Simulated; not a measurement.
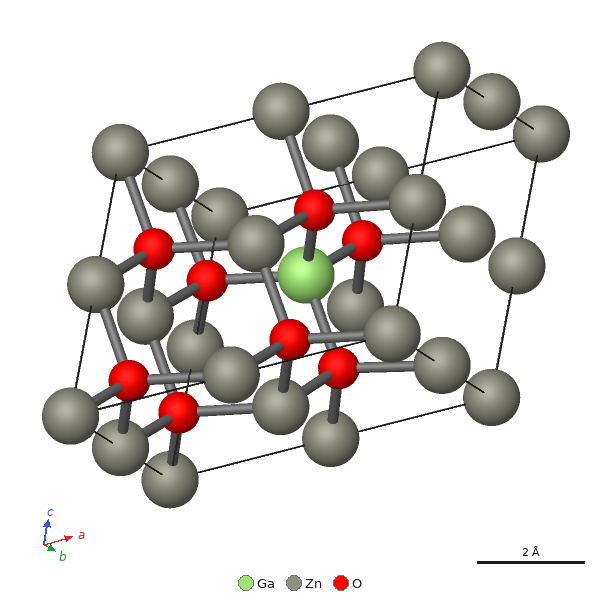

We look at a ball-and-stick model of the crystal from a general direction. The edges of the supercell are marked. The host is ZnO, in a cell of 16 sites, and the cell carries a charge of -1.

Identify the point defect.

Gallium on a zinc site (a substitutional impurity). It is bonded to four O in a tetrahedral arrangement at about 1.9 Å.

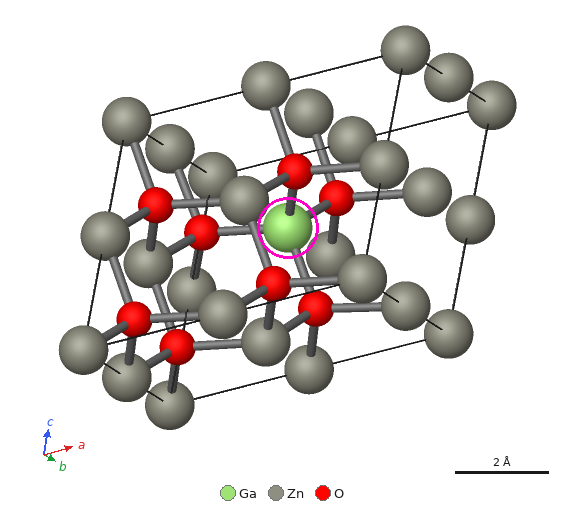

The same cell with a ring at the defect's site.

The atoms were relaxed in the host's cell with DFT PBE, scalar-relativistic, plane waves, PAW.

Time and hardware: the PBE relaxation behind this (16 atoms in its input) took 8.7 s (wall time) on 4 threads of Arm Neoverse V2, with a peak memory of 0.64 GiB. The machine was shared with other jobs. The program was a development build.
